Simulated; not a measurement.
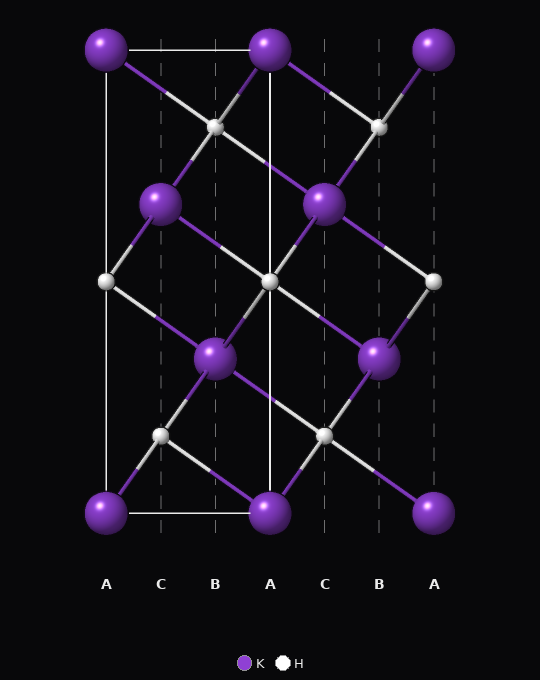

Projection along an edge of the hexagonal mesh, stacking direction [111] upwards. The dashed lines mark the three columns A (0, 0), B (1/3, 2/3) and C (2/3, 1/3). The box is the hexagonal cell of the face-centred cubic lattice. The sequence starts with the first layer at or above the cell's origin.

KH. Coordinates: the end point of a relaxation with the program, DFT, PAW plane waves, r2scan.

**List the layers of one repeat.**

K(A) – H(C) – K(B) – H(A) – K(C) – H(B) (six layers in 9.80 Å).

**How are the H layers alone stacked?**

H layers alone: CAB, the cubic close-packed type.

**Which positions between or in the H layers do the other atoms fill?**

K: three octahedral sites, counted in one hexagonal cell.

Run time: the run behind this (2 atoms in its input) took 7.3 s of wall time on 2 threads (processor not recorded). The program was a development build.
